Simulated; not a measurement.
# Geometry relaxation of PdSi31 (charge −1) (part 3 of 3)

The same run, continued: PdSi31 (defect cell, 32 atoms in the cell, total charge −1); DFT PBE, scalar-relativistic, plane waves, PAW, spin-polarised; cutoff 420 eV, 3×3×3 k-mesh, Gaussian smearing of 0.01 eV, collinear spins. The structure derives from a Materials Project entry. It belongs to a series of runs on one base structure; here: Pd on a Si site (a), charge -1, atoms relaxed at the host's cell.

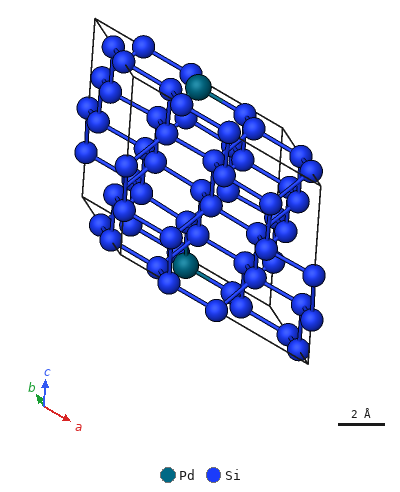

The geometry at step 3 of the log (ball-and-stick view of the cell of the calculation, seen slightly off an axis).

### Trajectory as extended XYZ (Å, eV, eV/Å), 5 frames, from step=1 to step=5
```
32
Lattice="5.4701 5.4701 -5.4701 -5.4701 5.4701 5.4701 5.4701 -5.4701 5.4701" Properties=species:S:1:pos:R:3:forces:R:3 step=1 energy=-26675.31849
Pd    4.1294    1.3422    6.8610    0.0113   0.1194  -0.1369
Si   -1.3670    4.0343    4.1210    0.2251   0.0781  -0.0805
Si   -1.3624    1.3641    6.8370    0.0046  -0.0022   0.0050
Si    1.3611    4.1588    6.8337   -0.0354   0.0109   0.0964
Si    4.1031    4.1639    4.0830   -0.0808   0.1763  -0.2196
Si    1.4598    1.3761    9.4875    0.0129   0.2219  -0.0145
Si    1.3843   -1.3109    1.3704   -0.1479  -0.0996  -0.2250
Si    4.1080    1.3641    1.3670    0.0054  -0.0043   0.0128
Si    6.7554    1.3519   -1.4526    0.1296  -0.1471   0.0770
Si    4.1118   -1.4351    4.0838   -0.0849  -0.0227  -0.0326
Si   -1.3623    1.3640    1.3670    0.0045  -0.0173   0.0061
Si    1.3842    4.0390    1.3637    0.1813  -0.1250   0.0105
Si    4.1118    4.1631   -1.3498   -0.1520  -0.0449  -0.0686
Si    1.4598    1.3519    4.1867    0.0340  -0.2799   0.0353
Si    1.3611   -1.4308    6.8406    0.0054  -0.0139  -0.1020
Si    1.2853    6.8462   -1.2835   -0.0560   0.2434  -0.0065
Si    2.8200   -0.1398    5.5372   -0.0203   0.5022   0.0350
Si   -2.7665    2.6881    2.7718   -0.0006  -0.1274   0.0018
Si    2.7087    5.4808    0.0302    0.0695  -0.0037  -0.0060
Si    0.0364    2.7173    5.5003   -0.0820  -0.0025  -0.0105
Si    2.7689    2.7201    2.7622   -0.0115  -0.0132  -0.0939
Si    0.0363    0.0109    8.1737   -0.0742  -0.0020   0.0107
Si   -0.0965    8.3411    0.0335    0.3017  -0.5621   0.4918
Si    2.7690    0.0081   -0.0281   -0.0060  -0.0057   0.0623
Si   -0.0146    5.3302    2.6812   -0.4259   0.2737   0.1101
Si    2.7087   -2.7527    2.7039    0.0689  -0.0045   0.0001
Si    8.1737    0.0399   -0.0377   -0.0010   0.1608   0.0126
Si    0.0416    2.6882   -0.0379   -0.0072  -0.1330  -0.0052
Si    2.8116    2.8533   -2.8133    0.0934  -0.3159   0.0371
Si    0.0415    0.0398    2.7719    0.0186   0.1523   0.0093
Si    5.4466    2.7204   -0.0283   -0.0080  -0.0024   0.0702
Si    5.4465    0.0076    2.7622    0.0275  -0.0096  -0.0823
32
Lattice="5.4701 5.4701 -5.4701 -5.4701 5.4701 5.4701 5.4701 -5.4701 5.4701" Properties=species:S:1:pos:R:3:forces:R:3 step=2 energy=-26675.39129
Pd    4.1230    1.3541    6.8561    0.0058   0.0244  -0.0585
Si   -1.3528    4.0459    4.1152    0.0405   0.0215  -0.0162
Si   -1.3622    1.3607    6.8379    0.0020   0.0021   0.0003
Si    1.3642    4.1452    6.8444   -0.0068   0.0073   0.0000
Si    4.1189    4.1458    4.0906   -0.0563   0.0671  -0.0755
Si    1.4450    1.3866    9.5014    0.0021   0.0549  -0.0136
Si    1.3781   -1.3248    1.3568   -0.0310  -0.0343  -0.0471
Si    4.1104    1.3613    1.3646   -0.0009   0.0034   0.0022
Si    6.7759    1.3415   -1.4366    0.0288  -0.0311   0.0325
Si    4.0952   -1.4172    4.0906    0.0089  -0.0161  -0.0158
Si   -1.3600    1.3644    1.3681   -0.0011  -0.0033  -0.0024
Si    1.3823    4.0496    1.3786    0.0597  -0.0454  -0.0370
Si    4.0970    4.1492   -1.3602   -0.0209  -0.0183  -0.0065
Si    1.4444    1.3426    4.1708    0.0145  -0.0684   0.0104
Si    1.3690   -1.4158    6.8228   -0.0124  -0.0009  -0.0002
Si    1.2991    6.8555   -1.2997   -0.0059   0.0626   0.0114
Si    2.8115   -0.0864    5.5315   -0.0406   0.1183  -0.0219
Si   -2.7577    2.6981    2.7610    0.0037  -0.0224  -0.0048
Si    2.7109    5.4795    0.0260    0.0174  -0.0126  -0.0084
Si    0.0319    2.7142    5.4976   -0.0164   0.0157  -0.0097
Si    2.7697    2.7155    2.7580   -0.0102   0.0208  -0.0114
Si    0.0349    0.0083    8.1771   -0.0156  -0.0179   0.0115
Si   -0.0727    8.2931    0.0530    0.1147  -0.1535   0.1040
Si    2.7661    0.0068   -0.0275   -0.0081  -0.0095   0.0143
Si   -0.0365    5.3656    2.6856   -0.0958   0.0806   0.0624
Si    2.7128   -2.7527    2.7053    0.0159   0.0143   0.0146
Si    8.1867    0.0305   -0.0263    0.0006   0.0198  -0.0051
Si    0.0313    2.6998   -0.0298    0.0003  -0.0216   0.0068
Si    2.8056    2.8208   -2.8060   -0.0050  -0.0766   0.0678
Si    0.0341    0.0315    2.7626   -0.0075   0.0207  -0.0026
Si    5.4489    2.7202   -0.0288    0.0165   0.0118   0.0112
Si    5.4503    0.0064    2.7585    0.0035  -0.0142  -0.0126
32
Lattice="5.4701 5.4701 -5.4701 -5.4701 5.4701 5.4701 5.4701 -5.4701 5.4701" Properties=species:S:1:pos:R:3:forces:R:3 step=3 energy=-26675.39927
Pd    4.1167    1.3581    6.8474   -0.0056  -0.0006  -0.0156
Si   -1.3502    4.0567    4.1125   -0.0044  -0.0044   0.0035
Si   -1.3606    1.3631    6.8381   -0.0027  -0.0030  -0.0012
Si    1.3676    4.1366    6.8478    0.0026  -0.0006  -0.0144
Si    4.1187    4.1389    4.0909   -0.0054  -0.0005   0.0010
Si    1.4352    1.3864    9.5106    0.0007   0.0087   0.0038
Si    1.3762   -1.3371    1.3530    0.0022   0.0066   0.0097
Si    4.1103    1.3624    1.3666   -0.0010  -0.0021  -0.0028
Si    6.7857    1.3406   -1.4253   -0.0015  -0.0045  -0.0003
Si    4.0961   -1.4098    4.0933    0.0015   0.0006   0.0008
Si   -1.3603    1.3622    1.3673    0.0000   0.0073   0.0009
Si    1.3812    4.0588    1.3778   -0.0014  -0.0015  -0.0107
Si    4.0966    4.1374   -1.3604    0.0041   0.0026   0.0011
Si    1.4327    1.3408    4.1586   -0.0006   0.0013  -0.0013
Si    1.3711   -1.4060    6.8228    0.0016  -0.0014   0.0052
Si    1.3123    6.8565   -1.3080   -0.0013   0.0081  -0.0052
Si    2.8003   -0.0678    5.5206   -0.0108  -0.0056  -0.0168
Si   -2.7508    2.7046    2.7556    0.0021  -0.0026  -0.0011
Si    2.7188    5.4780    0.0223   -0.0033   0.0028   0.0004
Si    0.0288    2.7180    5.4923    0.0030  -0.0044   0.0046
Si    2.7636    2.7190    2.7539    0.0035  -0.0015   0.0070
Si    0.0299    0.0067    8.1815    0.0042   0.0038  -0.0036
Si   -0.0591    8.2717    0.0517    0.0307  -0.0158  -0.0232
Si    2.7622    0.0057   -0.0223    0.0014   0.0006  -0.0034
Si   -0.0427    5.3857    2.6895    0.0083   0.0250   0.0203
Si    2.7178   -2.7508    2.7115   -0.0004  -0.0012  -0.0040
Si    8.1906    0.0232   -0.0221    0.0045  -0.0024   0.0029
Si    0.0276    2.7041   -0.0238   -0.0023  -0.0003   0.0017
Si    2.7998    2.8041   -2.7940   -0.0179  -0.0153   0.0438
Si    0.0282    0.0213    2.7561   -0.0054  -0.0008  -0.0053
Si    5.4555    2.7213   -0.0223   -0.0024  -0.0015  -0.0035
Si    5.4555    0.0055    2.7560   -0.0039   0.0025   0.0057
32
Lattice="5.4701 5.4701 -5.4701 -5.4701 5.4701 5.4701 5.4701 -5.4701 5.4701" Properties=species:S:1:pos:R:3:forces:R:3 step=4 energy=-26675.40027
Pd    4.1125    1.3612    6.8413   -0.0061  -0.0077  -0.0032
Si   -1.3477    4.0591    4.1131   -0.0087   0.0005   0.0028
Si   -1.3609    1.3613    6.8378   -0.0029   0.0039  -0.0013
Si    1.3715    4.1315    6.8484   -0.0003  -0.0043  -0.0052
Si    4.1211    4.1360    4.0914    0.0037  -0.0072   0.0057
Si    1.4296    1.3851    9.5184    0.0055   0.0067  -0.0035
Si    1.3759   -1.3386    1.3535    0.0026  -0.0047   0.0032
Si    4.1098    1.3623    1.3670   -0.0008   0.0004  -0.0061
Si    6.7901    1.3413   -1.4203   -0.0063  -0.0013  -0.0051
Si    4.0954   -1.4087    4.0915    0.0000   0.0021   0.0028
Si   -1.3604    1.3638    1.3672   -0.0012   0.0027  -0.0008
Si    1.3778    4.0641    1.3801   -0.0037   0.0058  -0.0092
Si    4.0962    4.1363   -1.3588   -0.0011  -0.0041   0.0007
Si    1.4291    1.3417    4.1538    0.0001   0.0022   0.0022
Si    1.3716   -1.4044    6.8224    0.0041   0.0045   0.0040
Si    1.3172    6.8550   -1.3160    0.0008   0.0062   0.0070
Si    2.7958   -0.0656    5.5144    0.0041  -0.0126  -0.0080
Si   -2.7474    2.7083    2.7539   -0.0006  -0.0061  -0.0024
Si    2.7177    5.4781    0.0215    0.0063  -0.0017  -0.0016
Si    0.0288    2.7168    5.4929    0.0030   0.0023  -0.0033
Si    2.7626    2.7210    2.7529   -0.0008  -0.0010   0.0053
Si    0.0301    0.0066    8.1823   -0.0039   0.0012  -0.0006
Si   -0.0501    8.2650    0.0464    0.0030   0.0081  -0.0250
Si    2.7623    0.0045   -0.0209   -0.0044   0.0003   0.0040
Si   -0.0445    5.3972    2.6928    0.0038   0.0055   0.0053
Si    2.7185   -2.7519    2.7110    0.0030   0.0030   0.0041
Si    8.1943    0.0200   -0.0201   -0.0004  -0.0028   0.0016
Si    0.0249    2.7085   -0.0209   -0.0006  -0.0073   0.0015
Si    2.7961    2.7965   -2.7836   -0.0019  -0.0007   0.0208
Si    0.0249    0.0195    2.7540    0.0005  -0.0022  -0.0023
Si    5.4559    2.7213   -0.0210    0.0032   0.0031   0.0036
Si    5.4566    0.0032    2.7530    0.0000   0.0053   0.0030
32
Lattice="5.4701 5.4701 -5.4701 -5.4701 5.4701 5.4701 5.4701 -5.4701 5.4701" Properties=species:S:1:pos:R:3:forces:R:3 step=5 energy=-26675.40049
Pd    4.1094    1.3628    6.8367   -0.0027  -0.0035   0.0034
Si   -1.3498    4.0614    4.1136    0.0032  -0.0006  -0.0010
Si   -1.3608    1.3635    6.8369   -0.0004  -0.0024   0.0005
Si    1.3734    4.1277    6.8498    0.0006   0.0024  -0.0019
Si    4.1205    4.1348    4.0903    0.0034  -0.0015   0.0016
Si    1.4279    1.3847    9.5213   -0.0002  -0.0013   0.0020
Si    1.3751   -1.3426    1.3538   -0.0005   0.0025   0.0024
Si    4.1092    1.3631    1.3669    0.0002   0.0005   0.0005
Si    6.7903    1.3415   -1.4185    0.0009   0.0019   0.0018
Si    4.0985   -1.4088    4.0904   -0.0055   0.0005   0.0009
Si   -1.3609    1.3623    1.3670    0.0000   0.0019  -0.0012
Si    1.3748    4.0684    1.3793   -0.0004  -0.0014   0.0016
Si    4.0981    4.1346   -1.3567   -0.0027   0.0007   0.0001
Si    1.4277    1.3413    4.1519    0.0010   0.0031  -0.0020
Si    1.3737   -1.4015    6.8244   -0.0007  -0.0022  -0.0007
Si    1.3208    6.8548   -1.3176   -0.0017  -0.0013  -0.0020
Si    2.7956   -0.0670    5.5096    0.0052  -0.0041   0.0026
Si   -2.7456    2.7082    2.7528   -0.0005   0.0034   0.0022
Si    2.7199    5.4782    0.0212   -0.0019  -0.0004   0.0001
Si    0.0289    2.7180    5.4910    0.0006   0.0003   0.0029
Si    2.7599    2.7223    2.7515    0.0011   0.0012   0.0019
Si    0.0286    0.0082    8.1825    0.0024  -0.0001  -0.0004
Si   -0.0478    8.2628    0.0406   -0.0012   0.0073  -0.0052
Si    2.7599    0.0041   -0.0180    0.0015  -0.0030  -0.0018
Si   -0.0475    5.4028    2.6940   -0.0027  -0.0021  -0.0038
Si    2.7195   -2.7521    2.7129    0.0000   0.0003  -0.0030
Si    8.1941    0.0176   -0.0195    0.0008  -0.0033   0.0004
Si    0.0240    2.7078   -0.0190    0.0012   0.0039  -0.0022
Si    2.7962    2.7930   -2.7768    0.0027   0.0026   0.0002
Si    0.0244    0.0173    2.7528   -0.0014  -0.0026   0.0009
Si    5.4586    2.7223   -0.0176   -0.0016   0.0011  -0.0020
Si    5.4586    0.0042    2.7518   -0.0006  -0.0037   0.0010
```

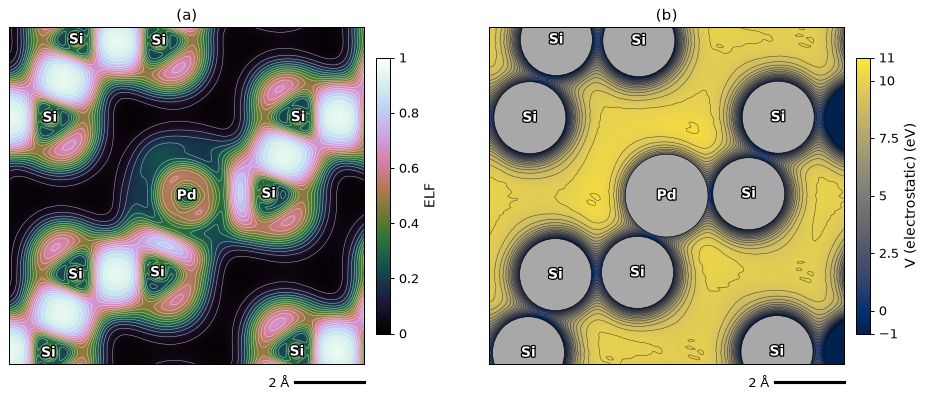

(a) electron localisation function; (b) electrostatic potential (local pseudopotential plus Hartree) felt by an electron on the (101̄) plane of the calculation cell. Grey discs, where drawn, cover atomic cores. Si–Si (2.36 Å): the ELF peaks at about 0.95 between the atoms (localised, shared-pair bonding). Si–Pd (2.35 Å): the ELF is about 0.45 at the midpoint. The strong features right at Pd lie inside the PAW spheres (semicore, d or f shells) and say nothing about bonding. Outside the cores the potential energy rises away from the atoms and is highest about 2.0 Å from the nearest atoms; outside the discs it spans about 11 eV, and its zero is arbitrary. The fields are those of the smooth PAW valence density.

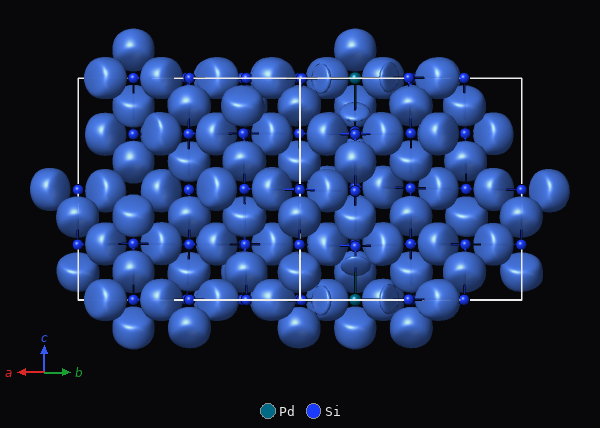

Isosurface of the electron localisation function at 0.75 (blue), seen along [110]. Core shells and regions of very low density are left out. Sticks mark near contacts. The outline is the calculation cell. The ELF exceeds this value in 60 regions between bonded Si–Si atoms (shared pairs) and four lobes of the valence shell of Si pointing towards Pd, counted in one cell of 32 atoms. Si–Pd (2.35 Å): the ELF is about 0.45 at the midpoint.

This output came from the following input.

### The input
```yaml
crystal:
  lattice:
    - [5.4700937543, 5.4700937543, -5.4700937543]
    - [-5.4700937543, 5.4700937543, 5.4700937543]
    - [5.4700937543, -5.4700937543, 5.4700937543]
  atoms:
    - { symbol: Pd, position: [0.5001409671, 0.749825798, 1.0045916705], spin: 0.2 }
    - { symbol: Si, position: [0.2438098324, 0.7454481492, 0.2517327354] }
    - { symbol: Si, position: [0.0001577033, 0.74963638, 0.5004172466] }
    - { symbol: Si, position: [0.5045524058, 1.0047761414, 0.7490540042] }
    - { symbol: Si, position: [0.755647394, 0.7538153037, 0.7482584117] }
    - { symbol: Si, position: [0.2592138576, 0.9929940376, 1.0006460209] }
    - { symbol: Si, position: [0.0067135187, 0.0054412972, 0.2517998219] }
    - { symbol: Si, position: [0.500184363, 0.2496446171, 0.5004484819] }
    - { symbol: Si, position: [0.7410509464, -0.0092055278, 0.4847093885] }
    - { symbol: Si, position: [0.2446708136, 0.2421113008, 0.7491346182] }
    - { symbol: Si, position: [0.0001581067, 0.2496320891, 0.0004258343] }
    - { symbol: Si, position: [0.4957161577, 0.4938357593, 0.2511734112] }
    - { symbol: Si, position: [0.7563810612, 0.2571523557, 0.2524633953] }
    - { symbol: Si, position: [0.2570033153, 0.5062615762, 0.516125215] }
    - { symbol: Si, position: [-0.0063757917, 0.4944877464, 0.7496830357] }
    - { symbol: Si, position: [0.7432637011, 0.5084621001, 0.0001604115] }
    - { symbol: Si, position: [0.2449811568, 0.4933502523, 0.7638950899], spin: 0.2 }
    - { symbol: Si, position: [-0.0071664166, 0.4990624468, 0.0004849266] }
    - { symbol: Si, position: [0.7485693533, 0.5037376788, 0.250352226] }
    - { symbol: Si, position: [0.2517008735, 0.7511387143, 0.5060917064] }
    - { symbol: Si, position: [0.5017217884, 0.5011078301, 0.5055702136] }
    - { symbol: Si, position: [0.0043140761, 0.7481223552, 0.7504486375] }
    - { symbol: Si, position: [0.7536013156, 0.7654863914, -0.00576345], spin: 0.2 }
    - { symbol: Si, position: [0.2538405751, -0.0018320728, 0.2505360384] }
    - { symbol: Si, position: [0.485878658, 0.7322931261, 0.2437439474], spin: 0.2 }
    - { symbol: Si, position: [-0.004028489, -0.0044684891, 0.4947384365] }
    - { symbol: Si, position: [0.7507757248, 0.0002003783, 0.7436826032] }
    - { symbol: Si, position: [0.2495224697, 0.2422555858, 0.0003371546] }
    - { symbol: Si, position: [0.5178113033, 0.0036637337, -0.0001493683], spin: 0.2 }
    - { symbol: Si, position: [0.0074338844, 0.2570029583, 0.2571607886] }
    - { symbol: Si, position: [0.7465143195, 0.2460807232, 0.4952662686] }
    - { symbol: Si, position: [0.4985411961, 0.2531793141, 0.7503250908] }
  host:
    lattice:
      - [0.0, 2.7350468771, 2.7350468771]
      - [2.7350468771, 0.0, 2.7350468771]
      - [2.7350468771, 2.7350468771, 0.0]
    atoms:
      - { symbol: Si, position: [0.75, 0.75, 0.75] }
      - { symbol: Si, position: [0.5, 0.5, 0.5] }
total_charge: -1
basis:
  ecutwfc: 420
  xc_grid: 2
kpoints:
  mp_grid: { grid: [3, 3, 3], shift: [0.0, 0.0, 0.0] }
hamiltonian:
  xc: pbe
scf:
  occupations: { method: gaussian, width: 0.01 }
output:
  forces: true
  stress: false
  eigenvalues: true
  populations: true
  charged_corrections:
    defect_position: [0.5, 0.75, 1.0]
    epsilon: [[12.9823, 0.0, 0.0], [0.0, 12.9823, 0.0], [0.0, 0.0, 12.9823]]
  write_density: true
  write_potential: true
  elf: true
  volumetric_format: npy
magnetization:
  spin_polarized: true
relax:
  adjacent_minimum: "off"
  f_tol: 0.025
  max_steps: 45
```

Launch command:
```bash
dft run input.yaml --threads 4 --pin off --max-ram 8192MiB --backend cpu --events-out ev --progress --plain --runs-dir out
```

### Summary

- outcome: converged
- electrons treated: 143
- free energy: −26675.4005 eV
- Fermi energy: 6.619 eV
- gap on the k-point mesh: none (metallic)
- net moment of the cell: 0.10 μB
- integrated absolute moment: 0.11 μB
- final volume: 654.70 Å³
- largest force (length of the vector) at the end: 0.009 eV/Å
- hardware: 4 threads of Intel Xeon @ 2.70GHz, 189 GiB of memory available, shared host
- wall time: 9.3 min (CPU time 35 min)
- peak memory: 2.6 GiB
